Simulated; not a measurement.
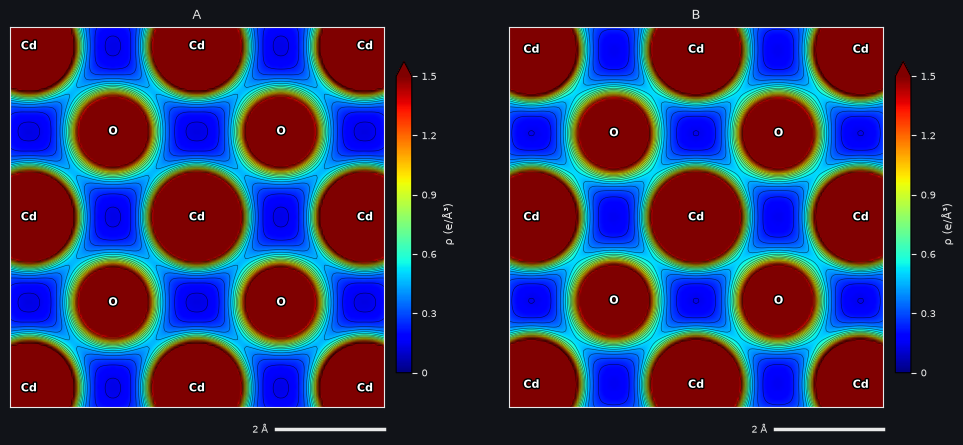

CdO. The valence electron density of two cells that differ in size, on the (011) plane of each (indices in the axes of the calculation cell), at one length scale and on one colour scale: A has 11.1 Å³ an atom and B 10.5.

Computed with DFT LDA, scalar-relativistic, plane waves, PAW.

The larger cell:

```xyz
2
Lattice="-0.0396 2.2119 2.2119 2.2119 -0.0396 2.2119 2.2119 2.2119 -0.0396" Properties=species:S:1:pos:R:3 pbc="T T T"
Cd    0.0000    0.0000    0.0000
O     2.1921    2.1921    2.1921
```

The smaller cell: a = 3.065 Å, b = 3.065 Å, c = 3.065 Å, α = 61.18°, β = 61.18°, γ = 61.18°.

Question: What changes from the larger cell to the smaller?

Answer: From the larger cell to the smaller, the shortest Cd–O contact goes from 2.23 to 2.19 Å, and the density at its midpoint from 0.48 to 0.53 e/Å³; the pressure goes from 24 to 43 GPa.

Cost: of two timed runs behind this (LDA single point; inputs of 2 atoms), the shorter needed 27 s of wall time and the longer 30 s, on one thread of Arm Neoverse N1. The hosts were shared, so the times are rough. The program was a development build.
